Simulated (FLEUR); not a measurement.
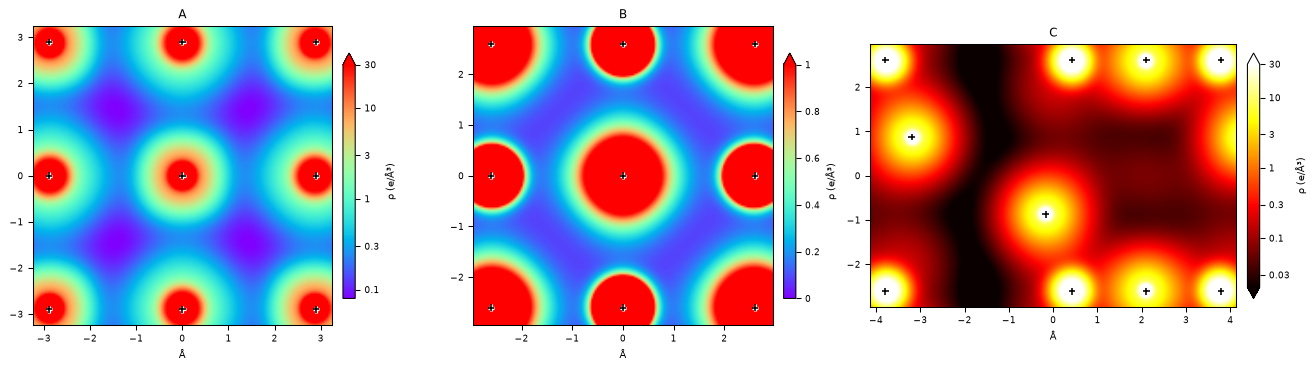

The electron density of 3 systems, each on a plane through atoms (crosses mark nuclei in the plane).

These are results of Kohn-Sham DFT of a periodic cell, PBE, all-electron in FLEUR, not measurements.

System 1: MoSe, the (100) plane of the conventional cell. Space group Fm-3m; a cell that goes back to a database of computed crystals (as listed there, or changed since), not necessarily the ambient phase; a generated structure, not necessarily the stable one.

```
Mo Se
1.0
     5.78576    0.00000    0.00000
     0.00000    5.78576    0.00000
     0.00000    0.00000    5.78576
Mo Se
4 4
Direct
  0.00000 0.00000 0.00000
  0.50000 0.50000 0.00000
  0.50000 0.00000 0.50000
  0.00000 0.50000 0.50000
  0.50000 0.00000 0.00000
  0.00000 0.50000 0.00000
  0.00000 0.00000 0.50000
  0.50000 0.50000 0.50000
```

System 2: MgS, the (100) plane of the conventional cell. Space group Fm-3m.

```yaml
crystal:
  lattice:
    - [5.20330, 0.00000, 0.00000]
    - [0.00000, 5.20330, 0.00000]
    - [0.00000, 0.00000, 5.20330]
  atoms:
    - { symbol: S, position: [0.50000, 0.00000, 0.00000] }
    - { symbol: S, position: [0.00000, 0.50000, 0.00000] }
    - { symbol: S, position: [0.00000, 0.00000, 0.50000] }
    - { symbol: S, position: [0.50000, 0.50000, 0.50000] }
    - { symbol: Mg, position: [0.00000, 0.00000, 0.00000] }
    - { symbol: Mg, position: [0.50000, 0.50000, 0.00000] }
    - { symbol: Mg, position: [0.50000, 0.00000, 0.50000] }
    - { symbol: Mg, position: [0.00000, 0.50000, 0.50000] }
```

System 3: Al₂O₃, the (110) plane of the conventional cell. Space group P-3m1; a cell that goes back to a database of computed crystals (as listed there, or changed since), not necessarily the ambient phase.

```
Al O
1.0
     3.01748    0.00000    0.00000
    -1.50874    2.61322    0.00000
     0.00000    0.00000    7.57464
Al O
2 3
Direct
  0.00000 0.00000 0.72205
  0.00000 0.00000 0.27795
  0.00000 0.00000 0.50000
  0.66667 0.33333 0.80055
  0.33333 0.66667 0.19945
```

Which map belongs to which system?

Panel A is system 1, MoSe: the plane holds Mo and Se. Mo–Se (2.89 Å): ρ is about 0.26 e/Å³ halfway. Panel B is system 2, MgS: the plane holds S and Mg. Mg–S (2.60 Å): ρ at the midpoint is about 0.27 e/Å³. Panel C is system 3, Al₂O₃: the plane holds Al and O. Al–O (1.68 Å): ρ is about 0.96 e/Å³ halfway.

Wall-clock times: PBE band structure (2 atoms), 35 s on one thread; PBE single point (2 runs, 2 to 5 atoms), 2.8 to 7.7 min each on 1 to 4 threads or MPI ranks. They ran on various AMD EPYC, Arm Neoverse and Intel Xeon processors. Launch command of the longest: `inpgen -f crystal.txt -profile fastHighL; mpirun -n 4 fleur_MPI -pe_per_kpt 1`. The times give a sense of scale, and aren't a controlled comparison. The hosts were shared with other jobs, which can slow a run.
